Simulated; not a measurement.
# SiC: one change and its effect

System: SiC (P6₃mc, 4 atoms in the cell).
Method of run 1: Kohn-Sham DFT of a periodic cell, SVWN5, built-in PAW, no spin polarisation.

The structure derives from an entry of the Crystallography Open Database. Text and figures count atoms from 1; the logs count them from 0 in places.

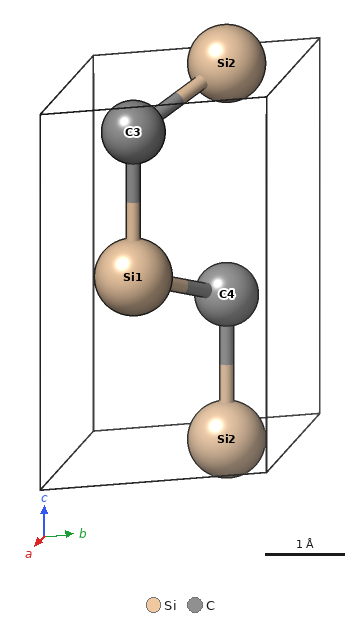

Figure 1. The structure as given in the input (ball-and-stick view of the cell of the calculation, seen slightly off an axis; atoms are numbered from 1 in the order of the input). Near neighbours in the crystal (not all of them lie inside the picture): Si has 4 C at 1.84 to 1.92 Å; C has 4 Si at 1.84 to 1.92 Å.

Input, run 1:
```yaml
crystal:
  lattice:
    - [3.0344273363, 0.0, 0.0]
    - [-1.5172136681, 2.6278911591, 0.0]
    - [0.0, 0.0, 4.9797754205]
  atoms:
    - { symbol: Si, position: [0.6666666667, 0.3333333333, 0.5] }
    - { symbol: Si, position: [0.3333333333, 0.6666666667, 0.0] }
    - { symbol: C, position: [0.6666666667, 0.3333333333, 0.885] }
    - { symbol: C, position: [0.3333333333, 0.6666666667, 0.385] }
hamiltonian:
  xc: { exchange: slater, correlation: vwn5 }
  pseudopotentials: { kind: paw }
kpoints:
  mp_grid: { grid: [10, 10, 5] }
scf:
  occupations: { method: fermi_dirac, width: 0.05 }
output:
  forces: true
  stress: true
  eigenvalues: true
```

Launched with:
```bash
dft run input.yaml --threads 2 --pin off --max-ram 5120MiB --backend cpu --events-out ev --progress --plain --runs-dir out
```

Hardware: 2 threads of Arm Neoverse V2, 24 GiB of memory available, shared host.

Output, shortened to warnings, some set-up lines, iterations and results (run 1):
```
Basis set: ecut = 420 eV, 785 PW (Γ)
Symmetry: 12 space group operations
k-points: 42 of 500 (time reversal used)
Initial density: superposition of atomic densities (neutral atoms: chi_scale 0, normalization atom), corrected by the library's trained network
[...]
SCF iter   1: F=—  HF=-1704.710299 eV  |F-HF|=—  |Δ(HF+E_count)|=         —  Δρ=7.55e-3  dr2=2.24e-2  ethr=1.77e-3  ⟨swp⟩=5.2  Hψ=3300  notcnv=0
SCF iter   2: F=—  HF=-1704.704059 eV  |F-HF|=—  |Δ(HF+E_count)|=   6.24e-3  Δρ=3.38e-3  dr2=1.96e-3  ethr=1.40e-4  ⟨swp⟩=2.9  Hψ=1298  notcnv=0
SCF iter   3: F=—  HF=-1704.703538 eV  |F-HF|=—  |Δ(HF+E_count)|=   5.21e-4  Δρ=1.39e-3  dr2=3.19e-4  ethr=1.22e-5  ⟨swp⟩=2.9  Hψ=838  notcnv=0
SCF iter   4: F=—  HF=-1704.703463 eV  |F-HF|=—  |Δ(HF+E_count)|=   7.50e-5  Δρ=5.02e-4  dr2=4.27e-5  ethr=2.00e-6  ⟨swp⟩=1.0  Hψ=504  notcnv=0
SCF iter   5: F=—  HF=-1704.703455 eV  |F-HF|=—  |Δ(HF+E_count)|=   7.77e-6  Δρ=8.75e-5  dr2=1.35e-6  ethr=2.67e-7  ⟨swp⟩=1.0  Hψ=504  notcnv=0
SCF iter   6: F=-1704.703455 eV  HF=-1704.703455 eV  |F-HF|=4.37e-10  |Δ(HF+E_count)|=   2.24e-7  Δρ=5.74e-6  dr2=4.92e-9  ethr=6.25e-10  ⟨swp⟩=3.0  Hψ=2122  notcnv=0
SCF 1 converged in 6 iterations: F = -1704.703455 eV  dr2 = 4.92e-9
SCF converged after 6 iterations
Free energy (F): -1704.703455 eV
Harris-Foulkes:  -1704.703455 eV  (|F-HF|=4.37e-10)
Internal energy: -1704.703455 eV  (E = F + TS)
E sigma→0 (E₀):  -1704.703455 eV
Fermi energy:    11.178446 eV
--- Per-component energies (eV) ---
  E_band       = 60.685616
  E_kinetic    = 276.252729
  E_local      = -209.936105  (includes V_loc(G=0)·N_el)
  E_nonlocal   = 109.001461
  E_hartree    = 63.868558
  E_xc         = -211.145419
  E_vxc        = -220.944297  (∫ρ·V_xc dr)
  E_paw        = -1156.678218  (= ΣΔE_a)
  E_vpaw       = -21.425437  (= ΣTr[D̂ρ^β])
  E_aug_tail   = 0.000028  (compensation charges beyond the density's cutoff)
  E_ewald      = -576.360494
  E_core_change = 0.294007  (= ΣΔE_core)
  E_smearing   = -0.000000  (= −TS)
  E_closure    = -0.000000  (closes the sum)
  Σ components = -1704.703455   (vs F -1704.703455, Δ=0.00e0)
--- Forces (eV/Å), atoms counted from 1 ---
  atom   1  Si    -0.00000000     0.00000000     0.79865194
  atom   2  Si     0.00000000    -0.00000000     0.79865194
  atom   3  C     -0.00000000     0.00000000    -0.79867680
  atom   4  C      0.00000000    -0.00000000    -0.79867680
  max |Σ_I F_I| component: 4.97e-5 eV/Å
--- Stress (GPa, compression-positive) ---
        7.340105       0.000000      -0.000000
        0.000000       7.340105      -0.000000
       -0.000000      -0.000000       1.353024
  P = ⅓ Tr σ = 5.3444 GPa (53.444 kbar)
```

Run 2 used a changed input.

The two runs side by side:

| quantity | run 1 | run 2 |
| --- | --- | --- |
| outcome | converged | converged |
| free energy per atom (eV) | −426.1759 | −445.7123 |
| gap on the mesh (eV) | 2.31 | 2.77 |
| pressure (GPa) | 5.34 | 18.38 |
| largest force (eV/Å) | 0.799 | 0.826 |
| SCF iterations | 6 | 6 |
| irreducible k-points | 42 | 42 |
| plane waves at Γ | 785 | 785 |
| wall time (shared host) | 1.1 s | 1.1 s |

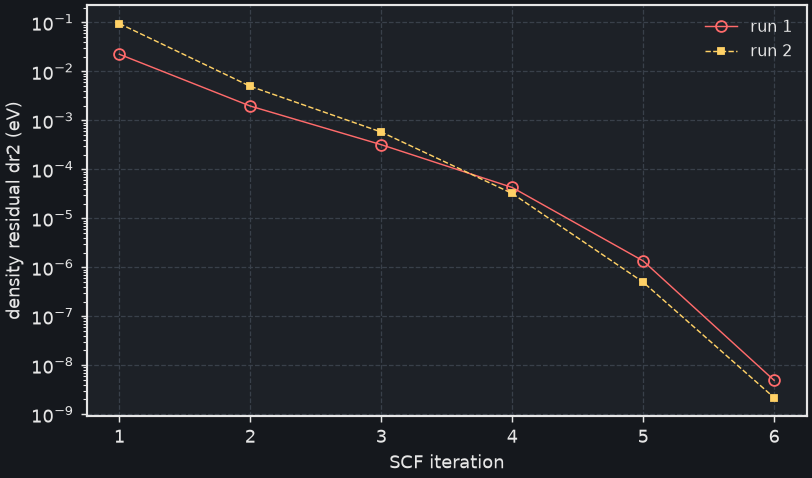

Figure 2. Convergence of the two runs: density residual dr2 against the SCF iteration. Run 1 takes 6 iterations in all, and run 2 takes 6.

Which change of the input explains these differences?

The change (lines with − go, lines with + come):
```diff
-  xc: { exchange: slater, correlation: vwn5 }
+  xc: blyp
```

The total energies belong to different methods, so their difference says nothing on which is more stable or more accurate. The gap on the mesh goes from 2.31 to 2.77 eV. The pressure goes from 5.34 to 18.38 GPa. The largest force goes from 0.799 to 0.826 eV/Å. The functional changes from one typed by its parts (see the input) to BLYP. The number of SCF iterations is the same.

Output, shortened to warnings, some set-up lines, iterations and results (run 2):
```
Basis set: ecut = 420 eV, 785 PW (Γ), exchange–correlation on 48×48×72 points (8 copies of the dense FFT grid, shifted against one another)
Symmetry: 12 space group operations
k-points: 42 of 500 (time reversal used)
Initial density: superposition of atomic densities (neutral atoms: chi_scale 0, normalization atom), corrected by the library's trained network
[...]
SCF iter   1: F=—  HF=-1782.882101 eV  |F-HF|=—  |Δ(HF+E_count)|=         —  Δρ=1.55e-2  dr2=9.49e-2  ethr=1.77e-3  ⟨swp⟩=5.2  Hψ=3330  notcnv=0
SCF iter   2: F=—  HF=-1782.851090 eV  |F-HF|=—  |Δ(HF+E_count)|=   3.10e-2  Δρ=3.42e-3  dr2=4.96e-3  ethr=5.93e-4  ⟨swp⟩=2.6  Hψ=1284  notcnv=0
SCF iter   3: F=—  HF=-1782.849512 eV  |F-HF|=—  |Δ(HF+E_count)|=   1.58e-3  Δρ=1.28e-3  dr2=5.78e-4  ethr=3.10e-5  ⟨swp⟩=2.4  Hψ=830  notcnv=0
SCF iter   4: F=—  HF=-1782.849353 eV  |F-HF|=—  |Δ(HF+E_count)|=   1.60e-4  Δρ=3.18e-4  dr2=3.22e-5  ethr=3.61e-6  ⟨swp⟩=2.0  Hψ=840  notcnv=0
SCF iter   5: F=—  HF=-1782.849363 eV  |F-HF|=—  |Δ(HF+E_count)|=   9.98e-6  Δρ=4.00e-5  dr2=4.97e-7  ethr=2.01e-7  ⟨swp⟩=2.3  Hψ=853  notcnv=0
SCF iter   6: F=-1782.849363 eV  HF=-1782.849363 eV  |F-HF|=1.10e-10  |Δ(HF+E_count)|=   2.23e-8  Δρ=2.72e-6  dr2=2.18e-9  ethr=6.25e-10  ⟨swp⟩=5.9  Hψ=2584  notcnv=0
SCF 1 converged in 6 iterations: F = -1782.849363 eV  dr2 = 2.18e-9
SCF converged after 6 iterations
Free energy (F): -1782.849363 eV
Harris-Foulkes:  -1782.849363 eV  (|F-HF|=1.10e-10)
Internal energy: -1782.849363 eV  (E = F + TS)
E sigma→0 (E₀):  -1782.849363 eV
Fermi energy:    12.052596 eV
--- Per-component energies (eV) ---
  E_band       = 71.769941
  E_kinetic    = 279.315955
  E_local      = -214.168322  (includes V_loc(G=0)·N_el)
  E_nonlocal   = 108.437640
  E_hartree    = 67.128237
  E_xc         = -208.817566
  E_vxc        = -215.392064  (∫ρ·V_xc dr)
  E_paw        = -1238.417044  (= ΣΔE_a)
  E_vpaw       = -20.679360  (= ΣTr[D̂ρ^β])
  E_aug_tail   = 0.000027  (compensation charges beyond the density's cutoff)
  E_ewald      = -576.360494
  E_core_change = 0.032204  (= ΣΔE_core)
  E_smearing   = -0.000000  (= −TS)
  E_closure    = 0.000000  (closes the sum)
  Σ components = -1782.849363   (vs F -1782.849363, Δ=0.00e0)
--- Forces (eV/Å), atoms counted from 1 ---
  atom   1  Si    -0.00000000     0.00000000     0.82574422
  atom   2  Si     0.00000000    -0.00000000     0.82574422
  atom   3  C     -0.00000000     0.00000000    -0.82574114
  atom   4  C      0.00000000    -0.00000000    -0.82574114
  max |Σ_I F_I| component: 6.16e-6 eV/Å
--- Stress (GPa, compression-positive) ---
       20.271913       0.000000       0.000000
        0.000000      20.271913       0.000000
        0.000000       0.000000      14.602836
  P = ⅓ Tr σ = 18.3822 GPa (183.822 kbar)
```

For run 2: Points of doubt noted for this run: forces on files of another functional. The cell is under a pressure of 18.4 GPa at this level, so it is not at its volume of zero pressure.
